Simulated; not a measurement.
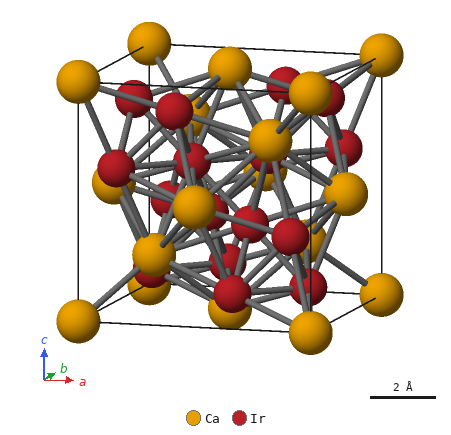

Ball-and-stick drawing of the structure, looking slightly off an axis. Thin lines show the conventional unit cell, with boundary atoms drawn in all their periodic places. Cell: a = 7.48 Å, b = 7.48 Å, c = 7.48 Å, α = 90.00°, β = 90.00°, γ = 90.00°.

Starting structure: a structure listed in the Materials Project. Earlier steps of the study may have refined or changed the cell and positions. It went into a calculation with the program.

**In words:**

The formula is CaIr2. Symmetry: Fd-3m (No. 227), face-centred cubic lattice. This arrangement goes by the name cubic Laves phase (C15, MgCu₂ type). Counting shared atoms by their share gives 8 Ca, 16 Ir, or 24 atoms. The coordination shell of Ca holds twelve Ir and four Ca (about 3.1 Å to Ir, 3.2 Å to Ca). Ir is linked to six Ca and six Ir (about 3.1 Å to Ca, 2.6 Å to Ir). The bonds build a three-dimensional framework.

Theory: DFT PBEsol, scalar-relativistic, plane waves, PAW. Numerical settings: plane waves to 420 eV, k-points about 0.18 Å⁻¹ apart, Gaussian smearing of 0.1 eV, no spin polarisation.

**Does it come out as a metal, or with a gap?**

A metal: bands cross the Fermi level.

**List the Bader charges.**

Ca +1.30 e; Ir -0.65 e.

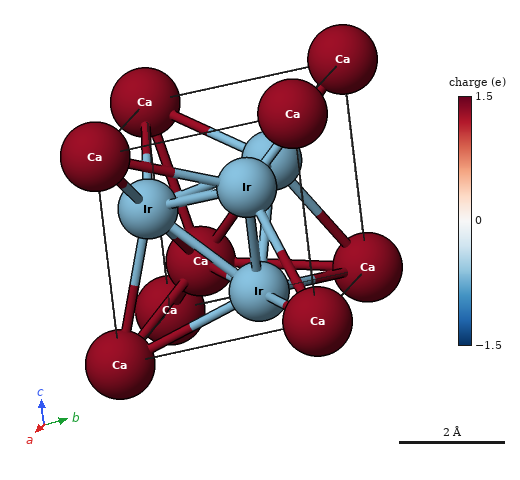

The atoms coloured by those charges. The run's cell of 6 atoms is drawn, so axes and origin can differ from the first picture.

**Can this geometry be taken as optimised?**

Yes. All forces vanish to within 0.01 eV/Å. The pressure is 0.0 GPa, close to zero.

Time and hardware: a run of the PBEsol single point behind this (6 atoms in its input) took 22 s of wall time on 2 threads of Intel Xeon 6975P-C (Granite Rapids), with a peak memory of 0.62 GiB. The command was `dft run input.yaml --threads 2 --pin off --max-ram 5120MiB --backend cpu --events-out ev --progress --plain --runs-dir out`. The host was shared, so the time is rough. The program was a development build.
